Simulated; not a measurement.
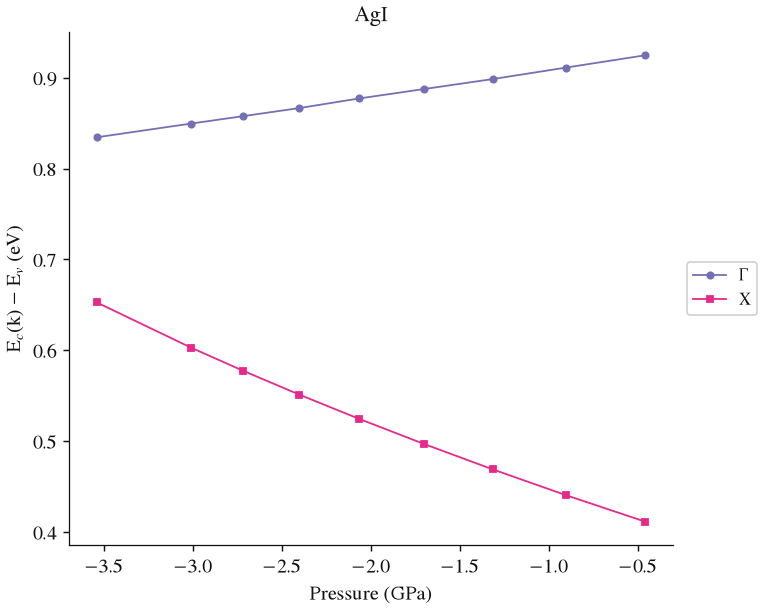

Lowest conduction level at Γ, counted from the valence-band top at L, and the lowest one over the whole k mesh, at X.

System: rocksalt AgI, space group Fm-3m, 2 atoms in the primitive cell. The cell is scaled uniformly. Method: PBEsol, all-electron LAPW, no spin polarisation, no spin-orbit coupling, 8×8×8 k mesh, Fermi-Dirac smearing of 0.02 eV.

Q: How does each level move from −3.5 GPa to −0.5 GPa?

A: Γ rises by 0.09 eV and X falls by 0.24 eV.

Q: What are the pressure coefficients?

A: Straight lines through the points have slopes of +29 at Γ and −78 at X (meV per GPa).

The values:
```csv
pressure,Γ (eV),X (eV),volume (Å³/atom)
−3.5 GPa,0.83,0.65,29.59
−3.0 GPa,0.85,0.60,29.03
−2.7 GPa,0.86,0.58,28.75
−2.4 GPa,0.87,0.55,28.47
−2.1 GPa,0.88,0.52,28.19
−1.7 GPa,0.89,0.50,27.91
−1.3 GPa,0.90,0.47,27.64
−0.9 GPa,0.91,0.44,27.36
−0.5 GPa,0.92,0.41,27.08
```

Spin-orbit coupling is left out, which matters for I. LDA, GGA and most meta-GGA functionals understate gaps. The usual form of AgI is wurtzite or zincblende.

Time and hardware: 9 timed runs behind this (inputs of 2 atoms) took 7.4 to 18 s of wall time each (median 8.9 s), on one thread of various Arm Neoverse and Intel Xeon processors. The hosts were shared, so the times are rough. The program was a development build.
